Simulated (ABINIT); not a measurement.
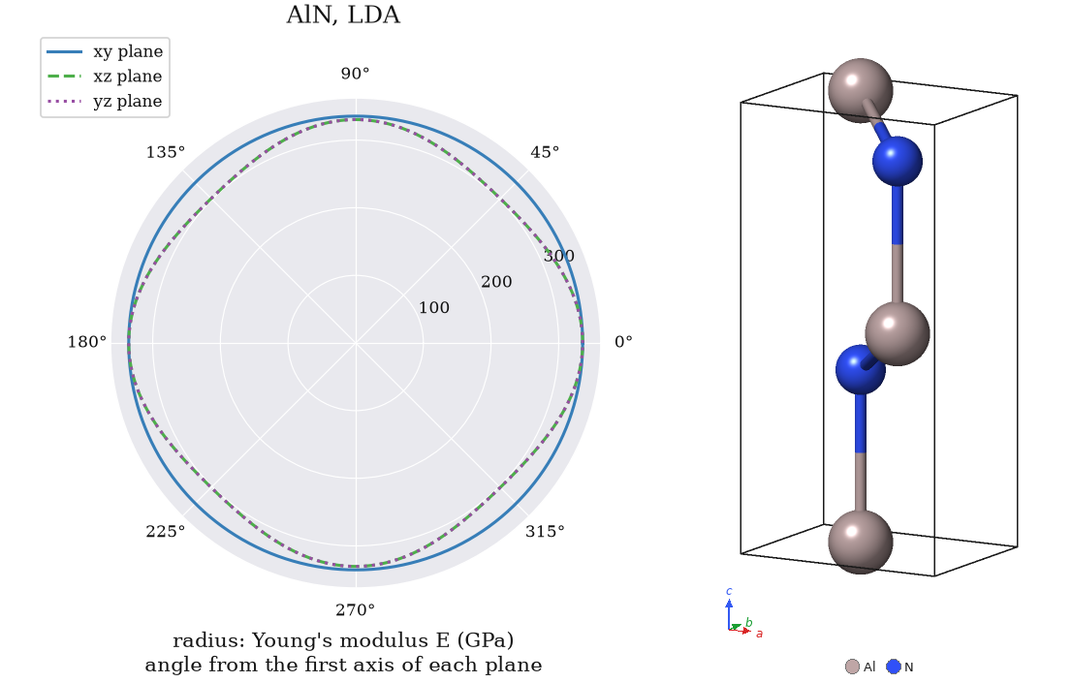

Plotted: Young's modulus as a function of direction in the xy, xz and yz planes for AlN, space group P6_3mc (No. 186). The cell is drawn beside the plot.

The given structure:
```xyz
4
Lattice="3.0822 0.0000 0.0000 -1.5411 2.6693 0.0000 0.0000 0.0000 4.9337" Properties=species:S:1:pos:R:3 pbc="T T T"
Al    0.0000    1.7795   -0.0048
Al    1.5411    0.8898    2.4620
N     0.0000    1.7795    1.8796
N     1.5411    0.8898    4.3464
```

Calculation (ABINIT 10.8.3): plane-wave DFT, no spin polarisation; elastic constants in Voigt order on the axes of the given cell. Level: LDA.

| setting | value |
| --- | --- |
| k mesh | 8×8×4 |
| occupations | fixed |
| potentials | PseudoDojo NC SR LDA v0.4.1 standard |
| wave cutoff | 1143 eV |
| program settings | cutoff over hint 1 |

This calculation gives: bulk modulus 210.5 GPa, shear modulus 127.0 GPa, least Young's modulus over all directions 302.0 GPa and largest 335.5 GPa.

Now Al is replaced by Ga on all its sites, which gives GaN in the same structure (cell of 11.04 Å³/atom against 10.15). How do these quantities change?

The bulk modulus falls from 210.5 to 203.2 GPa (−3.5 %), the shear modulus falls from 127.0 to 113.7 GPa (−10 %), the least Young's modulus over all directions falls from 302.0 to 260.9 GPa (−14 %) and the largest rises from 335.5 to 369.8 GPa (+10 %).

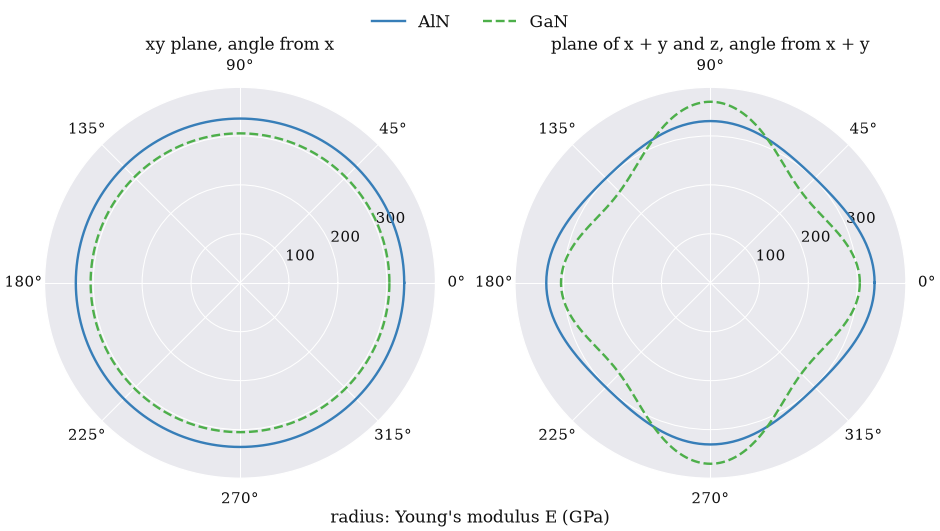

The two results together.

Cost: of two timed runs behind this (LDA elastic-constant; inputs of 4 atoms), the shorter took 22 min of wall time and the longer 98 min, on one thread of Intel Xeon Platinum 8259CL (Skylake/Cascade Lake) or Intel Xeon Platinum 8375C (Ice Lake). The hosts were shared with other jobs.
